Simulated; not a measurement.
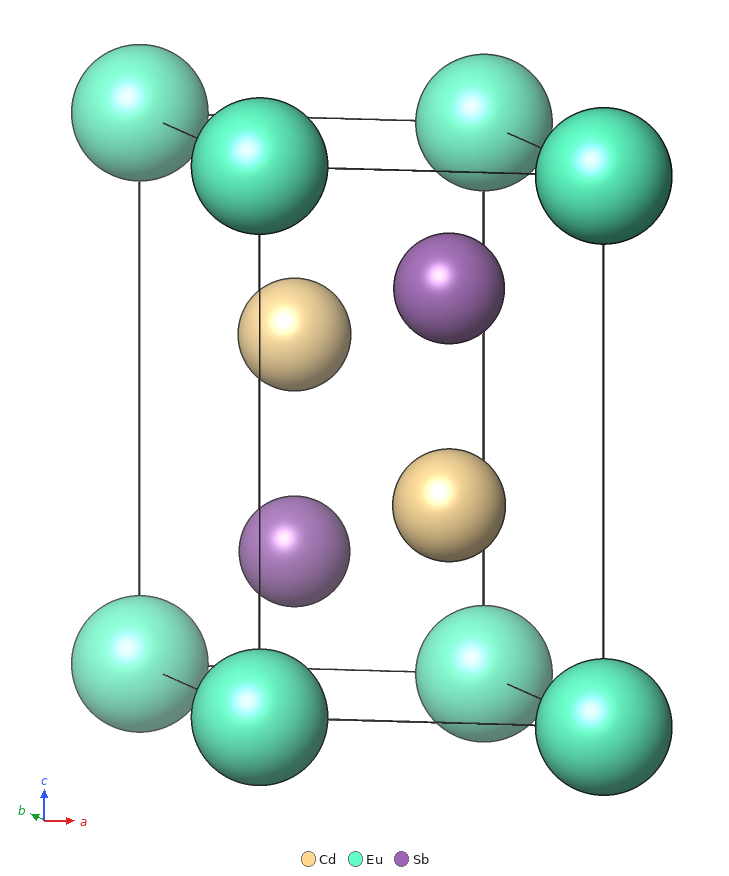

View slightly off an axis, drawn as a spheres-only model. The parallelepiped is the conventional unit cell.

EuCd₂Sb₂, CaAl₂Si₂ type, space group P-3m1 (No. 164), a = 4.785 Å, b = 4.785 Å, c = 7.651 Å, α = 90.00°, β = 90.00°, γ = 120.00°. It goes back to a structure listed in the Materials Project. Earlier steps of the study, as a rule a relaxation of our own, may have changed the cell and positions, so they can lie some per cent off the listed ones. The program was used for an electronic-structure calculation on it.

This one geometry was computed with an electronic-structure code (DFT, plane waves, PAW) at four levels of theory: PBEsol, LDA, PBE with spin-orbit coupling and r2SCAN.

Q: Which level gives the highest pressure at this volume, and what does that say about its equilibrium volume?

A: Highest: PBE with spin-orbit coupling (-0.1 GPa), which points to the largest equilibrium volume. Lowest, with the smallest volume: LDA (-4.4 GPa). Levels within 0.5 GPa of each other can't be told apart.

Q: How does the band gap change with the level of theory?

A: All levels give a metal.

Q: Collect the results in a table.

A:
| level | cutoff (eV) | k-mesh of the run's cell | gap (eV) | pressure (GPa) | absolute moment (μB/atom) |
| --- | --- | --- | --- | --- | --- |
| PBEsol | 420 | 8×8×4 | metal | -2.7 | 1.43 |
| LDA | 420 | 8×8×4 | metal | -4.4 | 1.42 |
| PBE with spin-orbit coupling | 420 | 8×8×4 | metal | -0.1 | 1.42 |
| r2SCAN | 500 | 8×8×4 | metal | -0.8 | 1.44 |

Gaps are taken on the k-mesh or band path of each run.

Wall times with 5 atoms in the input: LDA single point, 14 s; PBEsol single point, 14 s; r2SCAN single point, 41 s; PBE single point with spin-orbit coupling, 2 min. They ran on 4 threads of Arm Neoverse V2. Launch command: `dft run input.yaml --threads 4 --pin off --max-ram 7168MiB --backend cpu --events-out ev --progress --plain --runs-dir out`. The times give a sense of scale, and aren't a controlled comparison. The hosts were shared with other jobs. The program was a development build.
